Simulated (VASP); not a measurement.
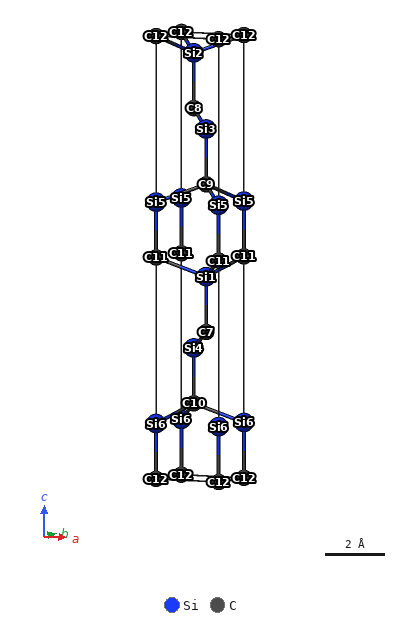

The structure of run A (ball-and-stick view of the cell of the calculation, seen at an oblique angle; atoms are numbered from 1 in the order of the input). Near neighbours in the crystal (not all of them lie inside the picture): Si has 4 C at 1.90 Å; C has 4 Si at 1.90 Å.

**Two runs on SiC**

System: SiC (P6₃mc, 12 atoms in the cell).
Method of run A: Kohn-Sham DFT of a periodic cell, PBE with TS, VASP PAW PBE potentials, recommended, no spin polarisation (VASP 6.6.1).

The structure derives from an entry of the Crystallography Open Database. 

### INCAR, run A
```
ALGO = Fast
EDIFF = 1E-6
EDIFFG = -0.01
ENCUT = 600
GGA = PE
IBRION = 2
ISIF = 3
ISMEAR = -1
IVDW = 2
LASPH = True
LCHARG = False
LREAL = False
LWAVE = False
NELM = 100
NSW = 60
PREC = Accurate
SIGMA = 0.05
```

### KPOINTS, run A
```
k-points
0
Gamma
  10 10 2
```

### POSCAR, run A
```
SiC
1.0
    3.0950000000      0.0000000000      0.0000000000
   -1.5475000000      2.6803486247      0.0000000000
    0.0000000000      0.0000000000     15.1700000000
Si C
6 6
Direct
    0.6666666667      0.3333333333      0.4583000000
    0.3333333333      0.6666666667      0.9583000000
    0.6666666667      0.3333333333      0.7917000000
    0.3333333333      0.6666666667      0.2917000000
    0.0000000000      0.0000000000      0.6250000000
    0.0000000000      0.0000000000      0.1250000000
    0.6666666667      0.3333333333      0.3333000000
    0.3333333333      0.6666666667      0.8333000000
    0.6666666667      0.3333333333      0.6667000000
    0.3333333333      0.6666666667      0.1667000000
    0.0000000000      0.0000000000      0.5000000000
    0.0000000000      0.0000000000      0.0000000000
```

Launched with:
```bash
cat potpaw_PBE.64/Si/POTCAR potpaw_PBE.64/C/POTCAR > POTCAR
mpirun -np 1 vasp_std > vasp.out
```

Hardware: 1 thread of Intel Xeon (Granite Rapids), 192 GiB of memory available, shared host.

### OSZICAR and lines of OUTCAR (run A)
```
N       E                     dE             d eps       ncg     rms          rms(c)
DAV:   1     0.158772066459E+03    0.15877E+03   -0.24218E+04  1736   0.157E+03
DAV:   2    -0.880796329186E+02   -0.24685E+03   -0.23567E+03  2354   0.240E+02
DAV:   3    -0.101027264619E+03   -0.12948E+02   -0.12864E+02  2128   0.562E+01
DAV:   4    -0.101272165143E+03   -0.24490E+00   -0.24435E+00  2145   0.860E+00
DAV:   5    -0.101278534145E+03   -0.63690E-02   -0.63669E-02  2102   0.135E+00    0.212E+01
RMM:   6    -0.902790879457E+02    0.10999E+02   -0.32046E+01  1736   0.223E+01    0.981E+00
RMM:   7    -0.905871412256E+02   -0.30805E+00   -0.13543E+01  1736   0.155E+01    0.459E+00
[...]
       N       E                     dE             d eps       ncg     rms          rms(c)
DAV:   1    -0.903623680000E+02    0.98480E-05   -0.47044E-06  1925   0.125E-02    0.120E-03
RMM:   2    -0.903623679616E+02    0.38388E-07   -0.14303E-07   855   0.212E-03
   8 F= -.93433835E+02 E0= -.93433835E+02  d E =-.108261E-03
       N       E                     dE             d eps       ncg     rms          rms(c)
DAV:   1    -0.903625976075E+02   -0.22961E-03   -0.31400E-03  1806   0.332E-01    0.169E-02
RMM:   2    -0.903625969003E+02    0.70720E-06   -0.56477E-05  1736   0.425E-02    0.804E-03
RMM:   3    -0.903625953687E+02    0.15316E-05   -0.10100E-05  1736   0.168E-02    0.321E-03
RMM:   4    -0.903625952022E+02    0.16655E-06   -0.20118E-06  1108   0.721E-03
   9 F= -.93433852E+02 E0= -.93433852E+02  d E =-.174916E-04
[... from OUTCAR:]
  energy without entropy =      -90.36259520  energy(sigma->0) =      -90.36259520
 E-fermi :   9.1794     XC(G=0): -11.3588     alpha+bet :-16.4519
  external pressure =       -0.08 kB  Pullay stress =        0.00 kB
  free  energy   TOTEN  =       -93.4338522959 eV
  energy  without entropy=      -93.4338522957  energy(sigma->0) =      -93.43385230
```

The input of run B differs as follows (lines with − go, lines with + come):
```diff
-ALGO = Fast
-EDIFF = 1E-6
+EDIFF = 1E-7
+ALGO = Normal
+IVDW = 11
+NSW = 40
-IVDW = 2
-NSW = 60
-k-points
+Automatic mesh
```

How does run B compare with run A?

The total energies belong to different models, so their difference says nothing on which is more stable or more accurate. The volume per atom goes from 10.34 to 10.39 Å³. The SCF takes 56 iterations over all geometry steps against 53.

### OSZICAR and lines of OUTCAR (run B)
```
N       E                     dE             d eps       ncg     rms          rms(c)
DAV:   1     0.158772066459E+03    0.15877E+03   -0.24218E+04  1736   0.157E+03
DAV:   2    -0.880796329186E+02   -0.24685E+03   -0.23567E+03  2354   0.240E+02
DAV:   3    -0.101027264619E+03   -0.12948E+02   -0.12864E+02  2128   0.562E+01
DAV:   4    -0.101272165143E+03   -0.24490E+00   -0.24435E+00  2145   0.860E+00
DAV:   5    -0.101278534145E+03   -0.63690E-02   -0.63669E-02  2102   0.135E+00    0.212E+01
DAV:   6    -0.906751443929E+02    0.10603E+02   -0.36752E+01  2016   0.240E+01    0.931E+00
DAV:   7    -0.904243129158E+02    0.25083E+00   -0.27726E+00  2368   0.697E+00    0.407E+00
[...]
DAV:   4    -0.903743213973E+02    0.34162E-06   -0.49103E-06  2169   0.116E-02    0.202E-03
DAV:   5    -0.903743214059E+02   -0.85956E-08   -0.39001E-07  1652   0.391E-03
   7 F= -.92110580E+02 E0= -.92110580E+02  d E =-.757956E-05
       N       E                     dE             d eps       ncg     rms          rms(c)
DAV:   1    -0.903743877179E+02   -0.66321E-04   -0.69397E-04  1827   0.152E-01    0.953E-03
DAV:   2    -0.903743868682E+02    0.84972E-06   -0.15404E-05  2108   0.216E-02    0.485E-03
DAV:   3    -0.903743859822E+02    0.88595E-06   -0.13606E-06  2145   0.747E-03    0.199E-03
DAV:   4    -0.903743858778E+02    0.10444E-06   -0.76045E-07  2078   0.458E-03    0.775E-04
DAV:   5    -0.903743858613E+02    0.16526E-07   -0.54302E-08  1134   0.151E-03
   8 F= -.92110586E+02 E0= -.92110586E+02  d E =-.139637E-04
[... from OUTCAR:]
  energy without entropy =      -90.37438586  energy(sigma->0) =      -90.37438586
 E-fermi :   9.1067     XC(G=0): -11.3345     alpha+bet :-16.3602
  external pressure =        0.04 kB  Pullay stress =        0.00 kB
  free  energy   TOTEN  =       -92.1105859801 eV
  energy  without entropy=      -92.1105859800  energy(sigma->0) =      -92.11058598
```

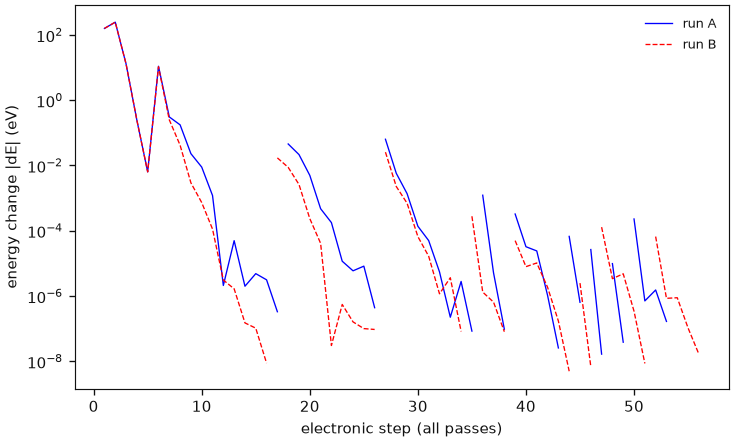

Convergence of the two runs: energy change |dE| against the electronic step. A break in a curve parts two SCF passes. Run A takes 53 steps in all, and run B takes 56.

### The two runs side by side

```tsv
quantity	run A	run B
outcome	converged	converged
free energy per atom (eV)	−7.7862	−7.6759
gap on the mesh (eV)	2.04	2.03
pressure (GPa)	−0.01	0.00
volume per atom (Å³)	10.34	10.39
largest force (eV/Å)	0.006	0.001
SCF iterations	53	56
irreducible k-points	28	28
```

Of two timed runs behind this (inputs of 12 atoms), the shorter took 5.4 min of wall time and the longer 6.2 min, on one MPI rank of Intel Xeon 6975P-C (Granite Rapids). Among them: PBE+D3 cell relaxation, 6.2 min. The machines were shared with other jobs, which can slow a run.
